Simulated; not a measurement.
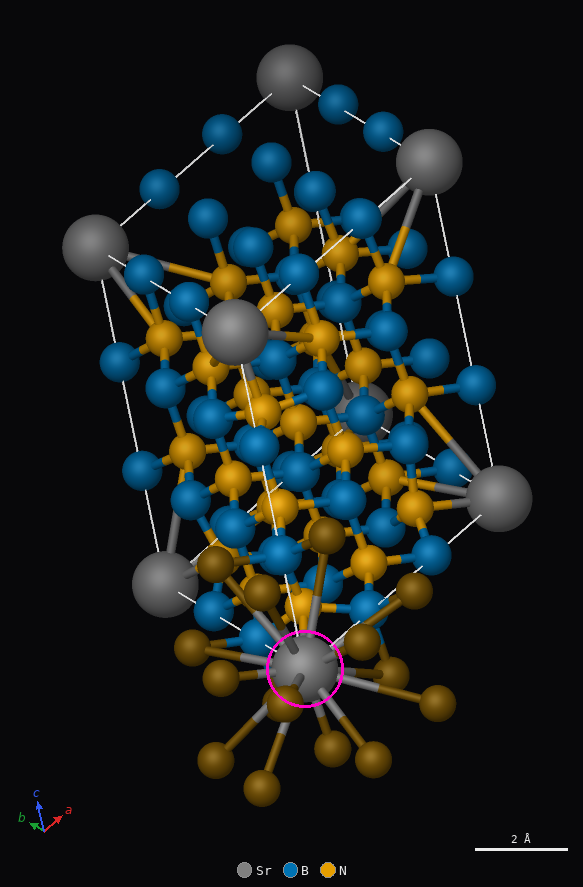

Crystal structure, ball-and-stick style, seen slightly off an axis. The outline marks the simulation cell. The neighbours of the ringed atom that lie outside the box are added in fainter colours.

The bonds drawn are B–N up to 1.80 Å, N–Sr up to 3.46 Å (cut-off distances).

The composition is SrB$_{26}$N$_{27}$.

### What lies around B?

Each B has four N in a distorted tetrahedral arrangement at about 1.5 to 1.6 Å.

### Describe the connectivity.

The bonds build a three-dimensional framework.

Provenance: a structure as deposited in the Crystallography Open Database, repeated into a supercell with a point defect put in. The atoms were relaxed in a fixed cell with DFT, PBE, plane-wave PAW, scalar-relativistic.

At this level of theory the cell isn't at rest (compressed, at 26 GPa), so its distances can differ from those at equilibrium, the more so the softer the solid.

Cost: a run of the calculation behind this (54 atoms in its input) took 2.4 min of wall time on one thread of Arm Neoverse V2. The host was shared, and the program was a development build.
